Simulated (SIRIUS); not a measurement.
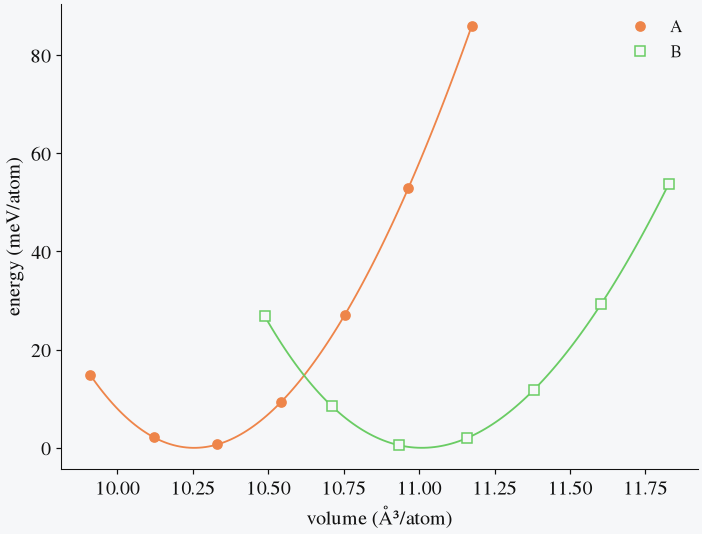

The figure compares two calculations of the energy against volume, each curve from its own zero. The first is for NbC, space group Fm-3m (No. 225).

The cell holds 2 atoms.

Calculation (SIRIUS 7.12.0): all-electron LAPW DFT, no spin polarisation; energies at scaled volumes of the given cell, shape and fractions fixed, counted from the fit's minimum, third-order Birch-Murnaghan fit. Level: PBEsol.

k mesh 10×10×10; occupations Fermi–Dirac; smearing width 0.05 eV; potentials all electron FP LAPW; program settings basis apw+lo standard, gk cutoff 4.33 1/bohr, pw cutoff 23 1/bohr.

In the second, Nb is replaced by W on all its sites, which gives WC in the same structure.

> Which of A and B is the second calculation, and what did the change do?

A. The equilibrium volume falls from 11.01 to 10.25 Å³/atom (−6.9 %) and the bulk modulus rises from 321 to 388 GPa (+21 %).

V0 and the bulk modulus come from third-order Birch–Murnaghan fits.

Cost: of two timed runs behind this (PBEsol equation of state; inputs of 2 atoms), the shorter took 8.9 min of wall time and the longer 9.1 min, on one thread of AMD EPYC 7R43 (Zen 3) or Intel Xeon Platinum 8488C (Sapphire Rapids). The hosts were shared with other jobs.
